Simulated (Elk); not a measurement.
## A series of single points on Bi

System: Bi (P2/m, 2 atoms in the cell).
Method: Kohn-Sham DFT of a periodic cell, PBEsol, APW+lo converged, no spin polarisation (Elk 11.2.3 (patched build)).

The 6 runs differ only in the geometry, by an even scaling of the cell at fixed fractional positions. The structure derives from a Materials Project entry.

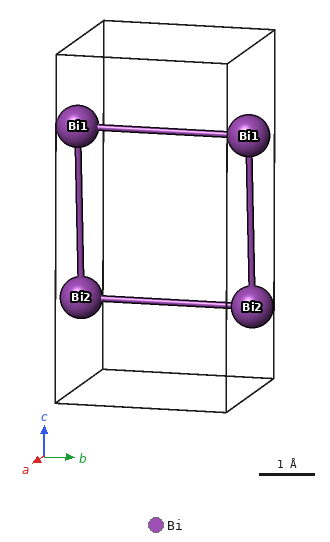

Figure 1. The structure of run 4 (ball-and-stick view of the cell of the calculation, seen slightly off an axis; atoms are numbered from 1 in the order of the input). An atom can appear more than once, as a periodic image.

**Input of run 4**
```
tasks
  0

xctype
  22

rgkmax
  10.0

gmaxvr
  20.0

lmaxapw
  10

lmaxo
  10

nrmtscf
  1.5

nxlo
  2

lorbcnd
  .true.

nempty
  8

epspot
  1e-06

epsengy
  1e-05

maxscl
  120

stype
  3

swidth
  0.001837466

tforce
  .true.

sppath
  './'

avec
  6.16017281949 0.00000000000 0.00000000000
  0.00000000000 6.12834275774 0.00000000000
  -0.15304458871 0.00000000000 12.25783094671

atoms
  1
  'Bi.in'
  2
  0.5442472500 0.0000000000 0.7495778900   0.000 0.000 0.000
  0.4557527500 0.0000000000 0.2504221100   0.000 0.000 0.000

ngridk
  8 8 4
```

Command:
```bash
OMP_NUM_THREADS=2 elk
```

Run 5 differs from it as follows:
```diff
-  6.16017281949 0.00000000000 0.00000000000
-  0.00000000000 6.12834275774 0.00000000000
-  -0.15304458871 0.00000000000 12.25783094671
+  6.20017506253 0.00000000000 0.00000000000
+  0.00000000000 6.16813830632 0.00000000000
+  -0.15403841250 0.00000000000 12.33742948182
```

**Results, with one run withheld**

| run | volume per atom (Å³) | free energy per atom, from the lowest run given (meV) |
| --- | --- | --- |
| 1 | 31.597 | 16.77 |
| 2 | 32.270 | 5.62 |
| 3 | 32.942 | 0.00 |
| 4 | 34.286 | 2.92 |
| 5 | 34.959 | ? |
| 6 | 35.631 | 21.50 |

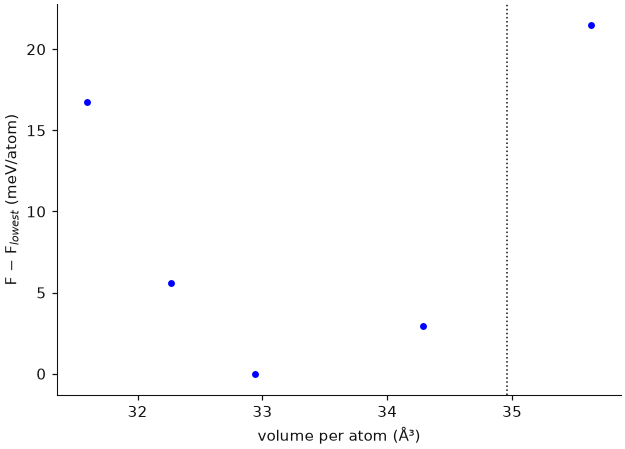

Figure 2. Free energy per atom of the runs given; the dotted line marks run 5.

What should run 5 give?

A cubic polynomial in V^(−2/3) (the Birch–Murnaghan form), fitted to the 5 runs given, misses them by under 0.01 meV per atom. With x = V^(−2/3) − 0.09663 Å⁻², it reads F = −0.9552 + 468.34 x + 1.3578e+06 x² + 4.9443e+06 x³ (meV per atom). At run 5 it gives 10.48 meV per atom, and the run itself gives 10.48. The fit has its minimum at 33.381 Å³ per atom, where V d²F/dV² gives 53.8 GPa. Cell shape and fractional positions are held, so this is the stiffness under even scaling; the relaxed bulk modulus wasn't computed.

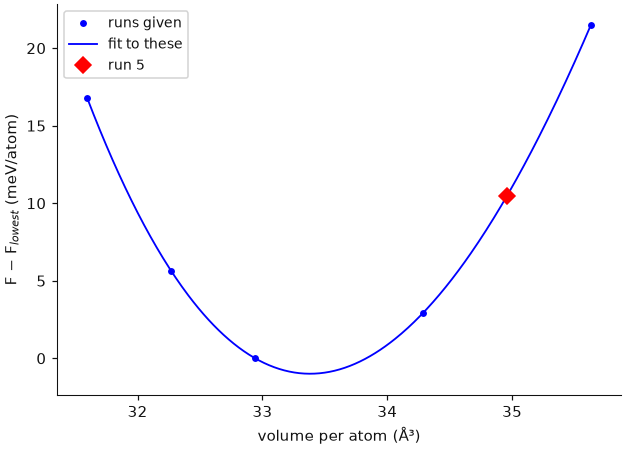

Figure 3. The fit and the withheld run.

**End of the output (run 5)**
```
[...]

Charges :
 core                        :    136.0000000
 valence                     :    30.00000000
 interstitial                :    3.683737304
 muffin-tins (core leakage)
  species : 1 (Bi)
   atom 1                    :    81.15813135     (  0.6736629577E-03)
   atom 2                    :    81.15813135     (  0.6736629577E-03)
 total in muffin-tins        :    162.3162627
 total calculated charge     :    165.9986545
 total charge                :    166.0000000
 error                       :   0.1345532053E-02

┌──────────────────────────────┐
│ Self-consistent loop stopped │
└──────────────────────────────┘

Warning : core states of species 1 leak from the muffin-tin :   0.6736629577E-03

Wrote STATE.OUT

Warning : forces can be off the total's slope at a low rgkmax or by a GGA

Forces :
 species :    1 (Bi)
  atom :    1
   Hellmann-Feynman          :    -0.03929933    0.00000000   -0.01739349
   IBS                       :     0.03918207    0.00000000    0.01707553
   total force               :    -0.00011726    0.00000000   -0.00031796
   total magnitude           :     0.00033889
  atom :    2
   Hellmann-Feynman          :     0.03929933    0.00000000    0.01739349
   IBS                       :    -0.03918207    0.00000000   -0.01707553
   total force               :     0.00011726    0.00000000    0.00031796
   total magnitude           :     0.00033889
```

Warnings of the run: core states of species 1 leak from the muffin-tin; forces can be off the total's slope: 2 to 8 per cent in diamond at rgkmax 7 and under, 4e-4 Ha/bohr in iron by PBE: check them with a larger rgkmax. Spin–orbit coupling is left out, which matters for Bi.

Timing: 6 timed runs behind this (PBEsol equation of state; inputs of 2 atoms) needed 2.7 to 2.9 min of wall time each (median 2.8 min), on 2 threads of Arm Neoverse V1. The hosts were shared with other jobs.
